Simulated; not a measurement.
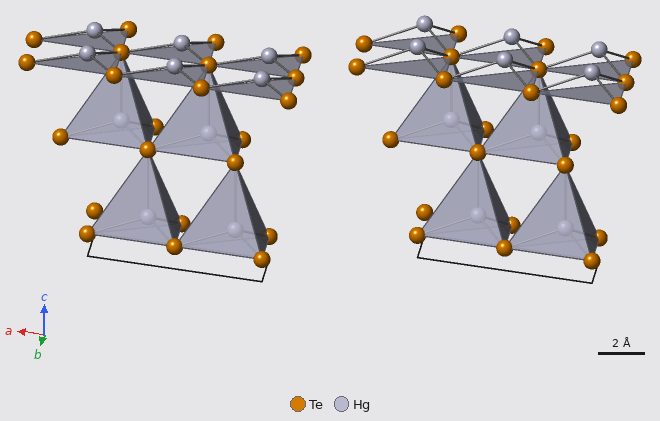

Two geometries of a slab of composition HgTe (cut from the F-43m phase), drawn at one scale. One is the start of a relaxation, the other its converged end. A polyhedral model of the 2 × 1 repeat of the cell, outlined in the plane, without the vacuum, seen from a free direction.

These are results of an electronic-structure code, DFT PBEsol, scalar-relativistic, plane waves, PAW, not measurements. (plane-wave cutoff 420 eV; k-point mesh 9 × 9 × 1; occupations gaussian; smearing width 0.1 eV; no spin polarisation; dipole correction; atoms relaxed in a fixed cell; force threshold 0.02 eV/Å; at most 60 steps)

Which geometry has the lower energy?

Answer. The left one is the relaxed one. Case: (1 1 1) slab, atoms relaxed. The slab is the (1 1 1) face of HgTe. The atom that moves furthest relative to the layer's centre is a Hg atom (0.28 Å along the normal (−c)). By element the largest moves are Hg 0.28 Å, Te 0.20 Å. The cell stays as it was. Some distances before and after: Hg–Te 2.820 → 3.052 Å, Hg–Te 2.820 → 3.009 Å, Hg–Te 2.820 → 2.697 Å, Hg–Te 2.820 → 2.772 Å. Among the angles between lasting bonds that change: Hg–Te–Hg 109.5° → 99.8°, Te–Hg–Te 109.5° → 117.2°, Hg–Te–Hg 109.5° → 117.2°. After 4 geometry steps the energy has fallen by 0.214 eV per cell of the calculation. Largest force component: 0.8 eV/Å at the start, 0.0044 eV/Å at the end. Cost: 100 s on 1 thread of Intel(R) Xeon(R) 6975P-C (Granite Rapids), with other jobs on the host, peak memory 0.73 GiB.
